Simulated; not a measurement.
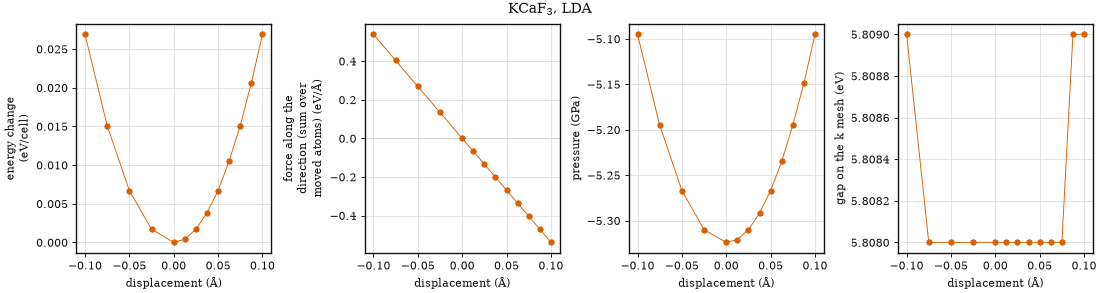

The plot gives the computed energy change, force along the direction (sum over moved atoms), pressure and gap on the k mesh against displacement for KCaF₃, space group Pm-3m (No. 221).

Structure:
```
CELL_PARAMETERS angstrom
4.48173 0.00000 0.00000
0.00000 4.48173 0.00000
0.00000 0.00000 4.48173
ATOMIC_POSITIONS crystal
K 0.50000 0.50000 0.50000
Ca 0.00000 0.00000 0.00000
F 0.00000 0.50000 0.00000
F 0.00000 0.00000 0.50000
F 0.50000 0.00000 0.00000
```

Computed with an electronic-structure code: all atoms of one element of a crystal moved along a line, all else fixed, by plane-wave density functional theory with PAW datasets, free energies less that of the undisturbed cell, pressure positive in compression; scalar-relativistic. Level: LDA, no spin polarisation.

wave cutoff 420 eV; k mesh 6×6×6; occupations Gaussian; smearing width 0.05 eV; k shift (0, 0, 0) (mesh steps); start as given; moved element F; direction (0.5774, 0.5774, 0.5774) (Cartesian unit vector).

The points at displacement −0.075, −0.025, 0.05 and 0.1 follow from computed ones by symmetry.

At which displacement is the energy change least?

Answer. The lowest computed point is at displacement 0.0000 Å (0.0000 eV/cell).

Read off the course of the force along the direction (sum over moved atoms).

Answer. It falls from 0.54 eV/Å at displacement −0.1000 Å to −0.54 eV/Å at 0.1000 Å, and changes sign near 0.000 Å.

Note: reference crystal is not relaxed.

The computed values:

```tsv
displacement (Å)	energy change (eV/cell)	force along the direction (sum over moved atoms) (eV/Å)	pressure (GPa)	gap on the k mesh (eV)
-0.1000	0.0269	0.54	-5.095	5.809
-0.0750	0.0151	0.40	-5.195	5.808
-0.0500	0.0067	0.27	-5.267	5.808
-0.0250	0.0017	0.13	-5.310	5.808
0.0000	0.0000	0.00	-5.324	5.808
0.0125	0.0004	-0.07	-5.321	5.808
0.0250	0.0017	-0.13	-5.310	5.808
0.0375	0.0038	-0.20	-5.292	5.808
0.0500	0.0067	-0.27	-5.267	5.808
0.0625	0.0105	-0.34	-5.235	5.808
0.0750	0.0151	-0.40	-5.195	5.808
0.0875	0.0206	-0.47	-5.149	5.809
0.1000	0.0269	-0.54	-5.095	5.809
```

Run times: 9 of the runs behind this (LDA single point; inputs of 5 atoms) took 1.9 to 4.6 s of wall time each (median 4.6 s), on one thread (processor not recorded). The program was a development build.
